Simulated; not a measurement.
## Density-of-states calculation, with input and output: HgSe (part 2 of 2)

Continued. System: HgSe (P3₂21, 6 atoms in the cell). Method: DFT HSE06, scalar-relativistic, plane waves, PAW, no spin polarisation; cutoff 420 eV, 4×4×2 k-mesh, Gaussian smearing of 0.05 eV. The structure derives from a Materials Project entry.

Geometry of the input (Å; fractional positions):
```
4.4255  0.0000  0.0000
-2.2128  3.8326  0.0000
0.0000  0.0000  9.8845
Hg -0.0000  0.7092  0.3333
Hg 0.2908  0.2908  0.0000
Hg 0.7092  0.0000  0.6667
Se 0.0000  0.5006  0.8333
Se 0.4994  0.4994  0.5000
Se 0.5006  0.0000  0.1667
```

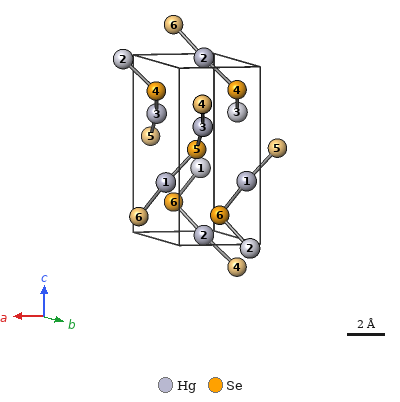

The structure as given in the input (ball-and-stick view of the cell of the calculation, seen at an oblique angle; neighbours outside the cell are drawn fainter; atoms are numbered from 1 in the order of the input). An atom can appear more than once, as a periodic image.

**What the program printed, continued**
```
SCF iter   1: F=—  HF=-57863.178346 eV  |F-HF|=—  |Δ(HF+E_count)|=         —  Δρ=6.03e-5  dr2=2.24e-6  ethr=1.16e-6  ⟨swp⟩=5.8  Hψ=1405  notcnv=0
preconditioner: auto → none  [insulator: Δε(μ)=1.547 eV  Ē_g=15.042 eV  σ=0.050 eV  W_gap=1.00  n_scr=48 (ndim 8)  ℏωp=21.1 eV  f_vac=0.095  D(μ)=0.00/eV (n_scr^D=0)]
SCF iter   2: F=—  HF=-57863.178346 eV  |F-HF|=—  |Δ(HF+E_count)|=   8.20e-8  Δρ=2.10e-5  dr2=4.45e-7  ethr=1.86e-9  ⟨swp⟩=4.0  Hψ=1571  notcnv=0
SCF iter   3: F=—  HF=-57863.178347 eV  |F-HF|=—  |Δ(HF+E_count)|=   1.24e-6  Δρ=8.23e-6  dr2=1.21e-7  ethr=2.23e-10  ⟨swp⟩=4.2  Hψ=1526  notcnv=0  defer=4
SCF iter   4: F=—  HF=-57863.178347 eV  |F-HF|=—  |Δ(HF+E_count)|=   2.55e-8  Δρ=2.11e-6  dr2=6.12e-9  ethr=9.23e-11  ⟨swp⟩=3.2  Hψ=1151  notcnv=0  defer=2
SCF iter   5: F=-57863.178347 eV  HF=-57863.178347 eV  |F-HF|=1.90e-9  |Δ(HF+E_count)|=   1.94e-8  Δρ=8.62e-7  dr2=2.60e-9  ethr=4.95e-12 (applied; sched 2.30e-12)  ⟨swp⟩=5.2  Hψ=1555  notcnv=0  defer=5
SCF 3 converged in 5 iterations: F = -57863.178347 eV  dr2 = 2.60e-9
  Residual-converged pass: ⟨swp⟩=2.9  Hψ=1036  notcnv=0  max |occ|·‖R‖ = 7.7e-7 eV (tolerance 7.7e-7 eV)  dr2=2.60e-9  dr2_onsite=7.53e-11  max |Δocc| = 2.4e-113
hybrid outer 2: dexx = +1.966e-6 eV, tail = 8.49e-8 eV, Δε = 2.21e-3 eV (about 6.00e-5 eV left of the loop's levels), ΔF = 4.64e-3 eV/Å (tail 9.46e-4)
Exchange kernel: α = 0.2500, screened, ω = 0.2079 Å⁻¹, Wigner–Seitz truncation, v(0) = 1041.4069 eV·Å³, q-mesh 4×4×2, nearest image of the exchange supercell L = 17.70 Å, pair-density grid 18×18×45, without the augmentation charges, whose exchange is taken in its separable form by FFT convolution over the k-point mesh (sized by the pseudopotential files, 27×27×72 at the most), smooth part of the exact exchange by density-matrix convolution
Frozen-core exchange: fock
SCF iter   1: F=—  HF=-57863.178348 eV  |F-HF|=—  |Δ(HF+E_count)|=         —  Δρ=2.91e-6  dr2=9.36e-9  ethr=3.93e-10  ⟨swp⟩=9.9  Hψ=1491  notcnv=0
preconditioner: auto → none  [insulator: Δε(μ)=1.548 eV  Ē_g=15.042 eV  σ=0.050 eV  W_gap=1.00  n_scr=48 (ndim 8)  ℏωp=21.1 eV  f_vac=0.095  D(μ)=0.00/eV (n_scr^D=0)]
SCF iter   2: F=-57863.178348 eV  HF=-57863.178348 eV  |F-HF|=5.09e-11  |Δ(HF+E_count)|=   2.28e-9  Δρ=5.65e-7  dr2=4.20e-10  ethr=6.59e-12  ⟨swp⟩=3.0  Hψ=1226  notcnv=0
SCF 4 converged in 2 iterations: F = -57863.178348 eV  dr2 = 4.20e-10
  Residual-converged pass: ⟨swp⟩=3.0  Hψ=1085  notcnv=0  max |occ|·‖R‖ = 1.4e-6 eV (tolerance 1.5e-6 eV)  dr2=4.21e-10  dr2_onsite=4.82e-11  max |Δocc| = 1.2e-115
hybrid outer 3: dexx = +1.602e-9 eV, tail = 9.73e-10 eV, Δε = 2.03e-4 eV (about 2.91e-5 eV left of the loop's levels), ΔF = 2.78e-4 eV/Å (tail 1.88e-4)
hybrid SCF converged: 3 outer / 13 inner (+4 warm-up), last move |dexx| = 1.60e-9 eV, tail = 9.73e-10 eV
Stability not checked: this state was not tested for a lower state beside it, because the functional holds exact exchange (a hybrid, or Hartree-Fock), whose exchange loop this test does not read (fock_operator; see scf.lower_state_search)
Free energy (F): -57863.178348 eV
Frozen-core exchange: fock
Harris-Foulkes:  -57863.178348 eV  (|F-HF|=5.09e-11)
Internal energy: -57863.178348 eV  (E = F + TS)
E sigma→0 (E₀):  -57863.178348 eV
Fermi energy:    8.853143 eV
--- Per-component energies (eV) ---
  E_band       = -2895.230537
  E_kinetic    = 2159.607690
  E_local      = -16615.678094  (includes V_loc(G=0)·N_el)
  E_nonlocal   = -1561.931132
  E_hartree    = 7589.522254
  E_xc         = -775.766806
  E_vxc        = -855.136430  (∫ρ·V_xc dr)
  E_exx        = -437.419242  (= α·E_x^exact, valence–valence)
  E_paw        = -35334.857617  (= ΣΔE_a)
  E_vpaw       = -326.300071  (= ΣTr[D̂ρ^β])
  E_aug_tail   = 0.001044  (compensation charges beyond the density's cutoff)
  E_ewald      = -12877.947224
  E_core_change = -8.709219  (= ΣΔE_core)
  E_smearing   = -0.000000  (= −TS)
  E_closure    = -0.000001  (closes the sum)
  Σ components = -57863.178348   (vs F -57863.178348, Δ=0.00e0)
--- Forces (eV/Å), atoms counted from 1 ---
  atom   1  Hg    -0.01251648     0.02167918     0.00000000
  atom   2  Hg    -0.01251648    -0.02167918    -0.00000000
  atom   3  Hg     0.02503296     0.00000000     0.00000000
  atom   4  Se     0.15866706    -0.27481941    -0.00000000
  atom   5  Se     0.15866706     0.27481941     0.00000000
  atom   6  Se    -0.31733412    -0.00000000    -0.00000000
  max |Σ_I F_I| component: 2.78e-17 eV/Å
--- Stress (GPa, compression-positive) ---
       -0.711672       0.000000      -0.000000
        0.000000      -0.711672       0.000000
       -0.000000       0.000000      -1.230345
  P = ⅓ Tr σ = -0.8846 GPa (-8.846 kbar)
--- Band table (eV; the first three rows and the last of 8) ---
  k-point 0: bands = ["-110.8760", "-110.8760", "-110.8759", "-58.1471", "-58.1471", "-58.1468", "-58.0313", "-58.0313", "-58.0312", "-58.0175", "-58.0174", "-58.0174", "-42.7173", "-42.7173", "-42.7167", "-42.7135", "-42.7134", "-42.7134", "-42.6112", "-42.6112", "-42.6112", "-42.5788", "-42.5788", "-42.5788", "-42.5574", "-42.5573", "-42.5573", "-6.1234", "-5.2969", "-5.2969", "0.1557", "0.1557", "0.4683", "0.4916", "0.4916", "0.6639", "0.7852", "0.8127", "0.8127", "0.9563", "0.9563", "1.0341", "1.0341", "1.0585", "1.0791", "3.6912", "3.6912", "6.4424", "6.4886", "6.8057", "6.8057", "7.8335", "8.0092", "8.0092", "9.6269", "11.7093", "11.7093", "13.2849", "13.2849", "14.0297", "14.9112", "14.9112", "15.8237", "17.1818", "17.6897", "17.6897", "18.1224", "18.1224", "18.8093", "18.8093", "18.8224", "18.8633", "20.4778", "20.4778"]
  k-point 1: bands = ["-110.8760", "-110.8759", "-110.8759", "-58.1473", "-58.1469", "-58.1469", "-58.0313", "-58.0312", "-58.0312", "-58.0175", "-58.0175", "-58.0174", "-42.7174", "-42.7169", "-42.7169", "-42.7134", "-42.7134", "-42.7134", "-42.6112", "-42.6112", "-42.6112", "-42.5788", "-42.5788", "-42.5788", "-42.5574", "-42.5574", "-42.5572", "-5.8804", "-5.8804", "-4.9259", "-0.2055", "0.3647", "0.3647", "0.5742", "0.6767", "0.6921", "0.6921", "0.8009", "0.8009", "0.9805", "0.9844", "0.9978", "0.9978", "1.0890", "1.0890", "3.3684", "4.9211", "4.9211", "6.7629", "6.8469", "6.8469", "7.9558", "7.9558", "8.0793", "10.6470", "10.6470", "11.5429", "12.9843", "14.2726", "14.2726", "15.0684", "15.0684", "15.7258", "16.8545", "16.8545", "17.2279", "17.5554", "17.5554", "18.6349", "18.7141", "19.2154", "19.2154", "20.5800", "21.2537"]
  k-point 2: bands = ["-110.8759", "-110.8759", "-110.8759", "-58.1471", "-58.1470", "-58.1467", "-58.0312", "-58.0312", "-58.0312", "-58.0175", "-58.0174", "-58.0174", "-42.7173", "-42.7173", "-42.7167", "-42.7135", "-42.7134", "-42.7134", "-42.6112", "-42.6112", "-42.6112", "-42.5788", "-42.5788", "-42.5788", "-42.5574", "-42.5573", "-42.5573", "-5.8837", "-5.2842", "-5.2159", "0.1353", "0.1619", "0.4821", "0.5744", "0.6673", "0.6948", "0.8417", "0.8510", "0.8693", "0.9596", "0.9864", "1.0456", "1.0738", "1.0973", "1.1237", "3.6541", "3.9062", "4.5732", "5.9293", "6.4135", "6.5970", "6.8995", "7.4883", "7.8338", "10.7346", "11.5815", "12.0904", "12.4891", "13.9809", "14.2423", "14.7348", "15.0724", "15.5494", "16.8030", "17.0292", "17.9052", "17.9817", "18.8423", "19.4229", "19.5485", "20.0083", "20.4009", "21.1462", "21.6746"]
  k-point 7: bands = ["-110.8759", "-110.8759", "-110.8759", "-58.1471", "-58.1467", "-58.1467", "-58.0312", "-58.0312", "-58.0312", "-58.0174", "-58.0174", "-58.0174", "-42.7175", "-42.7169", "-42.7169", "-42.7134", "-42.7134", "-42.7134", "-42.6112", "-42.6112", "-42.6112", "-42.5788", "-42.5788", "-42.5788", "-42.5574", "-42.5574", "-42.5572", "-5.5060", "-5.4460", "-5.0761", "-0.1011", "0.5306", "0.5436", "0.6366", "0.7335", "0.7524", "0.8088", "0.8819", "0.9176", "1.0079", "1.0123", "1.0615", "1.0823", "1.1341", "1.3082", "3.5567", "3.6137", "4.2142", "5.3145", "5.3988", "6.2764", "6.5207", "6.7067", "7.5869", "11.1144", "11.4939", "11.7049", "13.3469", "13.7228", "14.6692", "14.7949", "15.2069", "15.7131", "16.6501", "17.8908", "17.9230", "19.0293", "19.1222", "20.0130", "20.6660", "21.2189", "21.2734", "21.6275", "22.1269"]
--- Löwdin populations: 6 sites ---
  site symbol       q [e]
     0     Hg     19.0028
     1     Hg     19.0028
     2     Hg     19.0028
     3     Se     16.8356
     4     Se     16.8356
     5     Se     16.8356
  spilling = 0.004490 (of n_electrons = 108.000000)
```

**File populations.tsv**
```
# site	symbol	l	j	q
# orbitals = lowdin
# n_electrons = 108.000000
# spilling = 0.004490
0	Hg	0_5S	-	1.994149
0	Hg	0_6S	-	1.086361
0	Hg	1_5P	-	5.999372
0	Hg	2_5D	-	9.922880
1	Hg	0_5S	-	1.994149
1	Hg	0_6S	-	1.086361
1	Hg	1_5P	-	5.999372
1	Hg	2_5D	-	9.922880
2	Hg	0_5S	-	1.994149
2	Hg	0_6S	-	1.086361
2	Hg	1_5P	-	5.999372
2	Hg	2_5D	-	9.922880
3	Se	0_4S	-	1.933456
3	Se	1_4P	-	4.902281
3	Se	2_3D	-	9.999854
4	Se	0_4S	-	1.933456
4	Se	1_4P	-	4.902281
4	Se	2_3D	-	9.999854
5	Se	0_4S	-	1.933456
5	Se	1_4P	-	4.902281
5	Se	2_3D	-	9.999854
```

**Summary**

```json
{"quantity": "outcome", "value": "converged"}
{"quantity": "space group (tolerance 0.01 Å)", "value": "P3₂21 (154)"}
{"quantity": "electrons treated", "value": "108"}
{"quantity": "free energy", "value": "−57863.1783 eV"}
{"quantity": "Fermi energy", "value": "8.853 eV"}
{"quantity": "gap on the k-point mesh", "value": "1.55 eV"}
{"quantity": "pressure", "value": "−0.88 GPa"}
{"quantity": "largest force (length of the vector)", "value": "0.317 eV/Å"}
{"quantity": "hardware", "value": "4 threads of Arm Neoverse V1, 24 GiB of memory available, shared host"}
{"quantity": "wall time", "value": "52 s (CPU time 3.2 min)"}
{"quantity": "peak memory", "value": "1.9 GiB"}
```

**Notes**

The program warns: the exchange loop's threshold is looser than advised for the stress; the SCF threshold is looser than advised for the printed stress. Spin–orbit coupling is left out, which matters for Hg.
